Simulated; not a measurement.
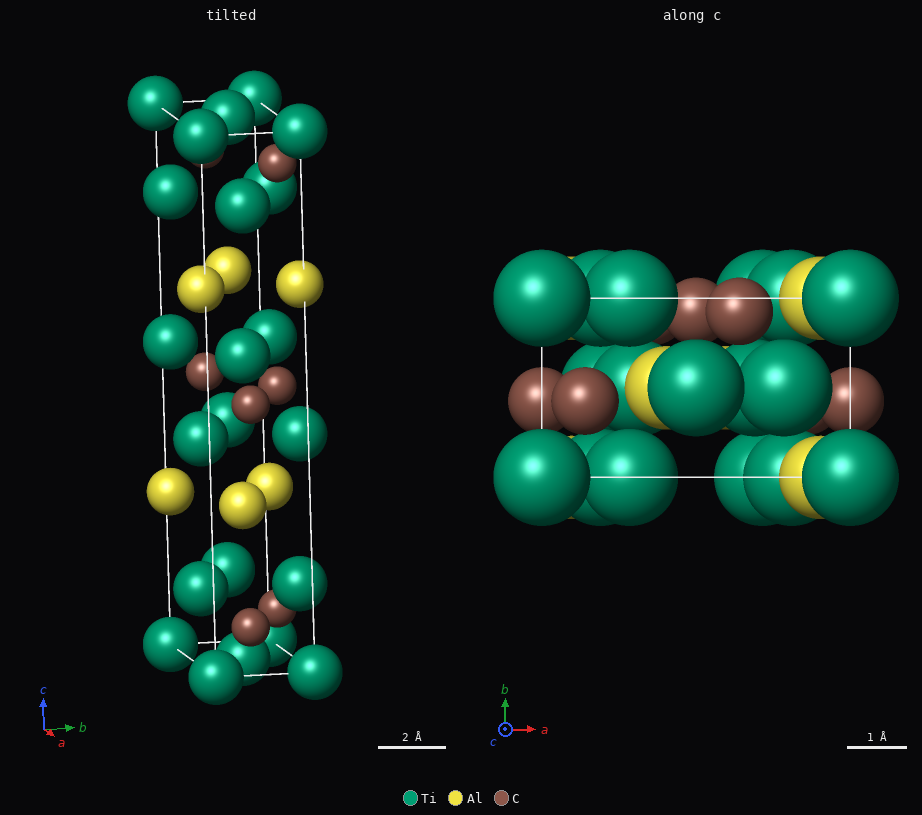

Shown here is a spheres-only view of the crystal, taken slightly off an axis and along the c axis. Thin lines show the conventional unit cell, with boundary atoms drawn in all their periodic places.

Ti5Al2C3, space group C2 (No. 5), a = 5.31 Å, b = 3.06 Å, c = 16.27 Å, α = 90.00°, β = 96.24°, γ = 90.00°.

The calculation used an electronic-structure code, DFT r2SCAN, scalar-relativistic, plane waves, PAW, with a kinetic-energy cutoff of 500 eV, k-points about 0.20 Å⁻¹ apart, Gaussian smearing of 0.15 eV, no spin polarisation.

Question: Metal or not?

Answer: No gap: in this calculation bands cross the Fermi level.

Question: Under what pressure is the structure?

Answer: The computed pressure is 3.4 GPa (compressed: it would expand). The stress isn't hydrostatic: its largest component is 4.1 GPa in size.

The model was built from a structure listed in the Materials Project. The cell was then strained or its atoms displaced on purpose. A calculation with the program used it as input.

At this level of theory the run's own cell isn't at rest (forces up to 3.7 eV/Å), so its distances can differ from those at equilibrium, the more so the softer the solid.

The r2SCAN single point behind this (10 atoms in its input) needed 4 min of wall time on 2 threads of virtual AMD Turin (Zen 5), with a peak memory of 2.7 GiB. The command was `dft run input.yaml --threads 2 --pin off --max-ram 5120MiB --backend cpu --events-out ev --progress --plain --runs-dir out`. The host was shared, so the time is rough. The program was a development build.
